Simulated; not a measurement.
**Run report: CuMo$_{9}$, single-point calculation (part 2 of 2)**

CuMo$_{9}$ (slab, 10 atoms in the cell); DFT PBEsol, scalar-relativistic, plane waves, PAW, no spin polarisation; cutoff 420 eV, 9×9×1 k-mesh, Gaussian smearing of 0.1 eV. The structure derives from an entry of the Crystallography Open Database. It belongs to a series of runs on one base structure; here: Cu lifted by -0.55 A from its best place.

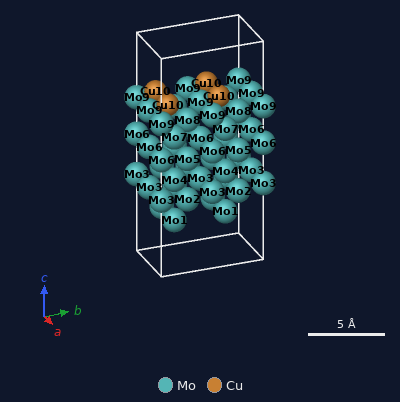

The structure as given in the input (spheres-only view of the 2 × 2 repeat of the cell, with the vacuum cut short, seen slightly off an axis; atoms are numbered from 1 in the order of the input). An atom can appear more than once, as a periodic image.

**Output, continued**
```
  k-point 0: bands = ["-109.0724", "-66.8737", "-66.5914", "-66.3763", "-56.7446", "-56.6284", "-56.5198", "-56.4557", "-56.3807", "-56.3561", "-56.3187", "-56.2119", "-56.1656", "-31.3148", "-31.1137", "-31.1043", "-31.0796", "-31.0527", "-31.0411", "-30.9996", "-30.9751", "-30.9058", "-30.8728", "-30.8087", "-30.7098", "-30.6552", "-30.6218", "-30.5666", "-30.4420", "-30.4076", "-30.3829", "-30.2747", "-30.1558", "-30.1477", "-30.1340", "-30.0214", "-29.9879", "-29.9484", "-29.9397", "-29.9353", "-2.5507", "-1.4698", "-1.2427", "-1.0233", "-0.3508", "-0.2505", "-0.2430", "0.1113", "0.2151", "0.3176", "0.5791", "0.8498", "1.0345", "1.2964", "1.4296", "1.4712", "1.6297", "1.6890", "1.7050", "1.7964", "1.8844", "2.3428", "2.3785", "2.4751", "2.5011", "2.5700", "2.8772", "3.0301", "3.0863", "3.1937", "3.1947", "3.7656", "4.4443", "4.8200", "5.2522", "5.6820", "5.6829", "5.8266", "5.8571", "5.9362", "6.1138", "6.1421", "6.4831", "6.5121", "6.5350", "6.7445", "6.7959"]
  k-point 1: bands = ["-109.0724", "-66.8737", "-66.5914", "-66.3763", "-56.7341", "-56.6208", "-56.5183", "-56.4593", "-56.3808", "-56.3592", "-56.3195", "-56.2192", "-56.1714", "-31.3360", "-31.2281", "-31.1796", "-31.0810", "-31.0633", "-31.0223", "-30.9468", "-30.9205", "-30.8970", "-30.8420", "-30.7671", "-30.7262", "-30.6374", "-30.5920", "-30.5579", "-30.4448", "-30.3930", "-30.3490", "-30.2756", "-30.1604", "-30.1478", "-30.1258", "-30.0291", "-30.0068", "-29.9687", "-29.9571", "-29.9384", "-2.3776", "-1.3971", "-1.1531", "-0.9303", "-0.3755", "-0.2307", "-0.1840", "0.0385", "0.1958", "0.2848", "0.5385", "0.8259", "0.8982", "1.0684", "1.2545", "1.3525", "1.4939", "1.6226", "1.7621", "1.9252", "2.1762", "2.3948", "2.4872", "2.5753", "2.6031", "2.7022", "2.9462", "3.0785", "3.1956", "3.3619", "3.3801", "3.8261", "4.4648", "4.8556", "5.0851", "5.5229", "5.6140", "5.6658", "5.7539", "5.8559", "6.0745", "6.2163", "6.4506", "6.4934", "6.5108", "6.5658", "6.6445"]
  k-point 2: bands = ["-109.0724", "-66.8737", "-66.5914", "-66.3763", "-56.7044", "-56.6006", "-56.5149", "-56.4703", "-56.3813", "-56.3686", "-56.3178", "-56.2395", "-56.1875", "-31.3940", "-31.3476", "-31.2048", "-31.1534", "-31.1284", "-31.0112", "-30.9499", "-30.8909", "-30.8030", "-30.7646", "-30.7135", "-30.6653", "-30.6128", "-30.5731", "-30.5157", "-30.4254", "-30.3663", "-30.3150", "-30.2507", "-30.1899", "-30.1432", "-30.1331", "-30.0785", "-30.0407", "-29.9954", "-29.9763", "-29.9371", "-1.8990", "-1.2202", "-0.9411", "-0.7249", "-0.3889", "-0.2384", "-0.1300", "0.0165", "0.1927", "0.2162", "0.4386", "0.5148", "0.8509", "0.9743", "1.1504", "1.1937", "1.4611", "1.5809", "1.6624", "2.0197", "2.2082", "2.4247", "2.5493", "2.7149", "2.8014", "2.9255", "3.1499", "3.2453", "3.5047", "3.7176", "3.8229", "4.1036", "4.5029", "4.8010", "4.9286", "5.0450", "5.3092", "5.4196", "5.6032", "5.6797", "5.8943", "5.9923", "6.2247", "6.3705", "6.4575", "6.4871", "6.6385"]
  k-point 24: bands = ["-109.0723", "-66.8739", "-66.5914", "-66.3763", "-56.5988", "-56.5772", "-56.5210", "-56.4872", "-56.4238", "-56.3513", "-56.3034", "-56.2926", "-56.2345", "-31.5049", "-31.4212", "-31.2687", "-31.1666", "-31.1144", "-31.0466", "-30.9604", "-30.9184", "-30.8093", "-30.7066", "-30.6601", "-30.6396", "-30.5242", "-30.4882", "-30.4568", "-30.3709", "-30.3326", "-30.3239", "-30.2824", "-30.2209", "-30.1759", "-30.1285", "-30.0993", "-30.0162", "-29.9990", "-29.9712", "-29.9420", "-1.3407", "-0.9668", "-0.6275", "-0.4606", "-0.3010", "-0.1551", "0.0602", "0.1324", "0.2829", "0.4988", "0.6412", "0.8223", "0.9793", "1.1421", "1.2003", "1.3314", "1.4551", "1.6696", "1.8533", "1.9056", "2.0113", "2.1736", "2.2490", "2.4563", "2.5871", "2.6992", "3.0573", "3.2557", "3.4839", "3.5808", "4.0512", "4.3283", "4.4831", "4.5215", "4.7221", "4.8040", "5.5156", "5.5982", "5.7314", "5.7713", "5.8397", "5.9618", "6.0686", "6.2201", "6.3476", "6.5276", "6.6611"]
```

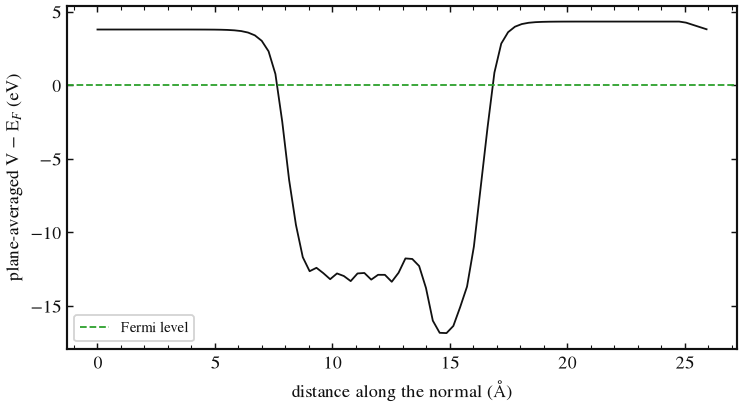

Plane average of the electrostatic potential energy of an electron across the cell, from the Fermi level. The vacuum level lies 4.32 eV above the Fermi level on the upper side and 3.78 eV on the lower.

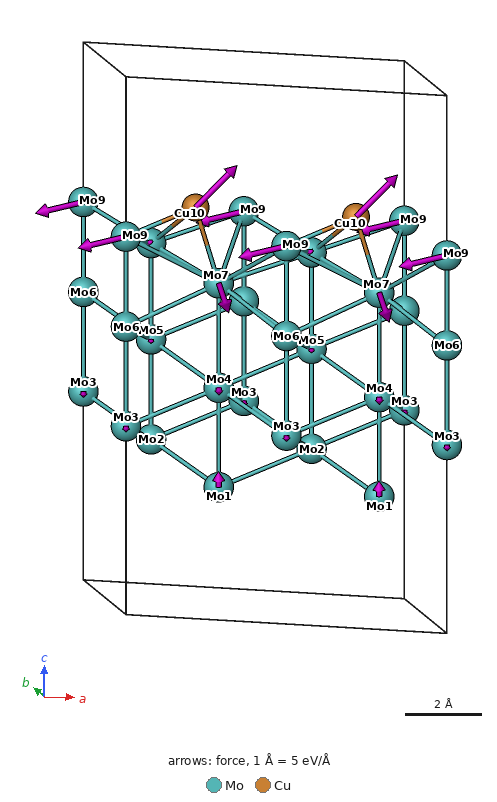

Forces on the atoms as pink arrows (ball-and-stick view of the 2 × 1 repeat of the cell, with the vacuum cut short, seen slightly off an axis; atoms are numbered from 1 in the order of the input); the smallest are left out. The largest act on Cu10 (7.97 eV/Å); Mo9 (6.80 eV/Å); Mo7 (4.44 eV/Å). The geometry is not a stationary point of this energy.

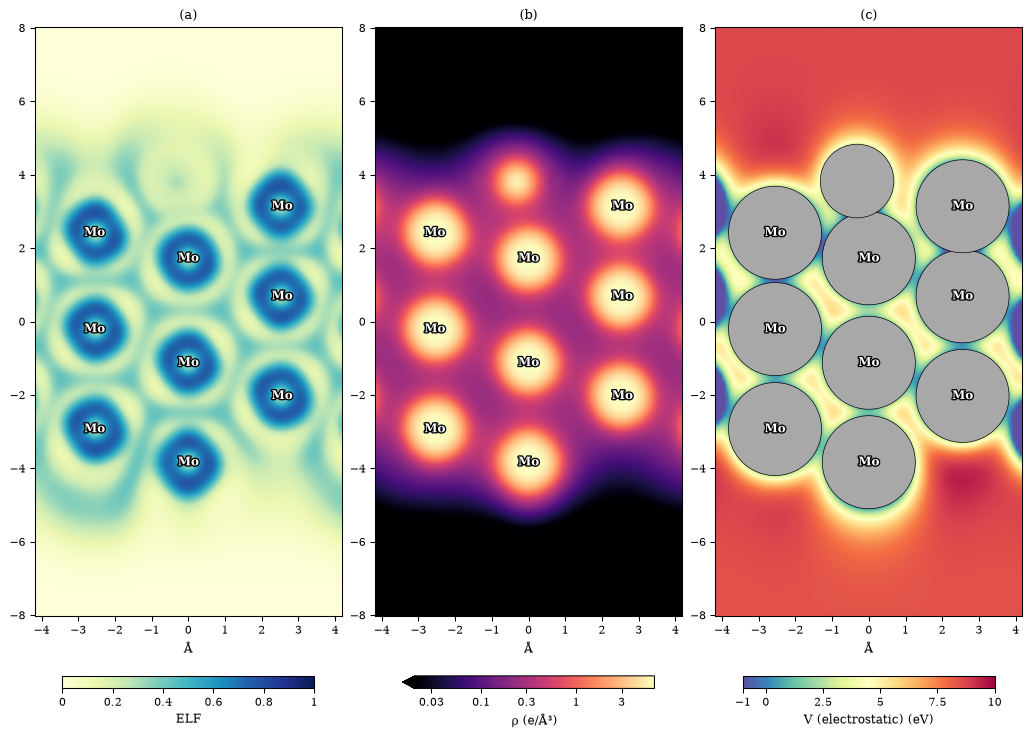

(a) electron localisation function; (b) valence pseudo-density; (c) electrostatic potential (local pseudopotential plus Hartree) felt by an electron on the (110) plane of the calculation cell, a cut from vacuum to vacuum. Grey discs, where drawn, cover atomic cores. Mo–Mo (2.45 Å): ρ is about 0.65 e/Å³ halfway; the ELF is about 0.35 at the midpoint, as expected for metallic bonding. Mo–Mo (2.71 Å): the density is about 0.43 e/Å³ at the midpoint; the ELF is about 0.40 at the midpoint (nearly free electrons, as in a simple metal). Mo–Mo (2.76 Å): ρ is about 0.35 e/Å³ halfway; the ELF is about 0.25 at the midpoint; no shared electron pair. The density dies away to nearly zero in the vacuum. The strong features right at Mo lie inside the PAW spheres (semicore, d or f shells) and say nothing about bonding. The plotted fields are those of the smooth pseudo-waves, so they aren't physical inside the PAW spheres.

This output came from the following input.

**Input file**
```yaml
crystal:
  lattice:
    - [4.4255081941, 0.0, 0.0]
    - [-2.2127540971, 3.8326025208, 0.0]
    - [0.0, 0.0, 26.2268246187]
  atoms:
    - { symbol: Mo, position: [0.6666666667, 0.3333333334, 0.3240956587] }
    - { symbol: Mo, position: [0.3333333333, 0.6666666666, 0.3585395188] }
    - { symbol: Mo, position: [0.0, 0.0, 0.3929833788] }
    - { symbol: Mo, position: [0.6666666667, 0.3333333334, 0.4274272389] }
    - { symbol: Mo, position: [0.3333333333, 0.6666666666, 0.4624069689] }
    - { symbol: Mo, position: [0.0, 0.0, 0.4965046694] }
    - { symbol: Mo, position: [0.6666666667, 0.3333333334, 0.5359650678] }
    - { symbol: Mo, position: [0.3333333333, 0.6666666666, 0.5625108598] }
    - { symbol: Mo, position: [0.0, 0.0, 0.5900063126] }
    - { symbol: Cu, position: [0.5, 0.25, 0.6161990008] }
basis:
  ecutwfc: 420
kpoints:
  mp_grid: { grid: [9, 9, 1] }
hamiltonian:
  xc: pbesol
scf:
  occupations: { method: gaussian, width: 0.1 }
output:
  forces: true
  stress: true
  eigenvalues: true
  write_density: true
  write_potential: true
  elf: true
  volumetric_format: npy
efield:
  axis: 3
  dipole_correction: true
  ramp_width: 0.04
```

Launch command:
```bash
dft run input.yaml --threads 2 --pin off --max-ram 5120MiB --backend cpu --events-out ev --progress --plain --runs-dir out
```

**Key numbers**

```tsv
quantity	value
outcome	converged
electrons treated	145
free energy	−50656.6619 eV
work function, top face	4.32 eV
work function, bottom face	3.78 eV
Fermi energy	4.478 eV
gap on the k-point mesh	none (metallic)
work function (upper face)	4.32 eV
largest force (length of the vector)	7.975 eV/Å
hardware	2 threads of Intel Xeon @ 2.90GHz (Ice Lake), 32 GiB of memory available, shared host
wall time	63 s (CPU time 2.1 min)
peak memory	1.2 GiB
```

**Notes**

Warnings of the run: the exchange-correlation potential is rough where the density is thin.
